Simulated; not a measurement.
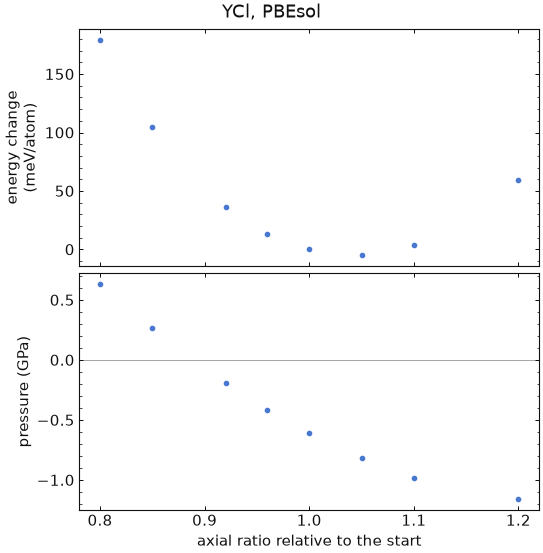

How it was computed, with an electronic-structure code: deformation of a crystal at fixed volume, lengths along the axis scaled against those across it, fractional coordinates fixed, by plane-wave density functional theory with PAW datasets, free energies less that of the undisturbed cell, pressure positive in compression; scalar-relativistic. Level: PBEsol, no spin polarisation.

wave cutoff 420 eV; k mesh 18×18×18; occupations Gaussian; smearing width 0.15 eV; k shift (0, 0, 0) (mesh steps); start as given; path axial; axis direction (0, 0, 1) (Cartesian unit vector).

The given structure:
```xyz
4
Lattice="1.8762 1.0832 9.1750 -1.8762 1.0832 9.1750 0.0000 -2.1664 9.1750" Properties=species:S:1:pos:R:3 pbc="T T T"
Y     0.0000    0.0000    5.9682
Y     0.0000    0.0000   21.5568
Cl    0.0000    0.0000   10.6880
Cl    0.0000    0.0000   16.8370
```

**Figure.** Energy change and pressure against relative axial ratio for YCl, space group R-3m (No. 166).

The energy change is 179 meV/atom at relative axial ratio 0.80 and 60 meV/atom at 1.20; the lowest computed point is at relative axial ratio 1.05 (−5 meV/atom). The pressure falls from 0.632 GPa at relative axial ratio 0.80 to −1.159 GPa at 1.20, and changes sign near 0.89.

Caveats: no spin polarisation, a magnetic state may lie lower; reference crystal is not relaxed; the atomic fractions, and in a volume scan the shape, are frozen while scaling, which makes layered, chain and framework solids too stiff.

Cost: 8 of the runs behind this (PBEsol single point; inputs of 4 atoms) needed 75 s to 2.2 min of wall time each (median 80 s), on one thread of Arm Neoverse V1. Launch command: `dft run input.yaml --threads 1 --pin off --max-ram 2560MiB --backend cpu --events-out ev --progress --plain --runs-dir out`. The hosts were shared, so the times are rough. The program was a development build.
